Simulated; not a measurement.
```
Pt Te
1.0
     4.26288    0.00000    0.00000
    -2.13144    3.69176    0.00000
     0.00000    0.00000    5.66177
Pt Te
2 2
Direct
  0.00000 0.00000 0.00000
  0.00000 0.00000 0.50000
  0.33333 0.66667 0.25000
  0.66667 0.33333 0.75000
```

Space group P6₃/mmc; a structure from a database of computed crystals, not necessarily the ambient phase; computed pressure about −2 GPa in this cell.

Theory: Kohn-Sham DFT of a periodic cell, r2SCAN, built-in PAW.

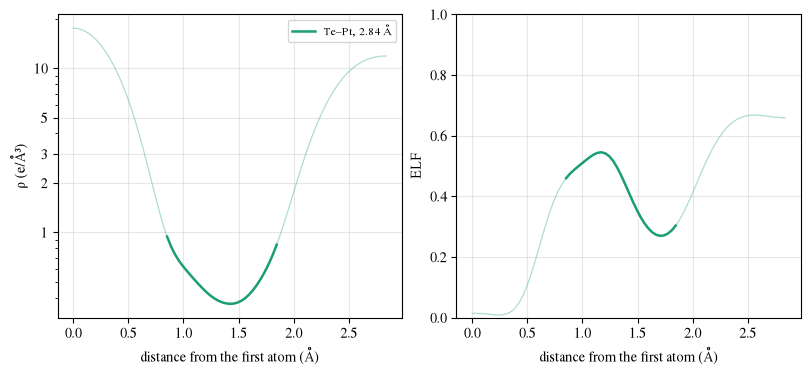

TePt. Valence pseudo-density and ELF along straight lines between neighbouring atoms. Thin, pale parts lie inside the atomic spheres.

The density is the valence pseudo-density of a PAW calculation; it isn't the true density close to the nuclei.

Q: What can be read from the curves?

A: Te–Pt (2.84 Å): the density is about 0.37 e/Å³ at the midpoint; the ELF is about 0.40 at the midpoint and 0.25 at its lowest between the atoms: no shared electron pair shows on this line.

Timing: the r2SCAN single point behind this (4 atoms in its input) took 8.7 s on 2 threads of Arm Neoverse V2, with a peak memory of 0.59 GiB. The host was shared with other jobs. The program was a development build.
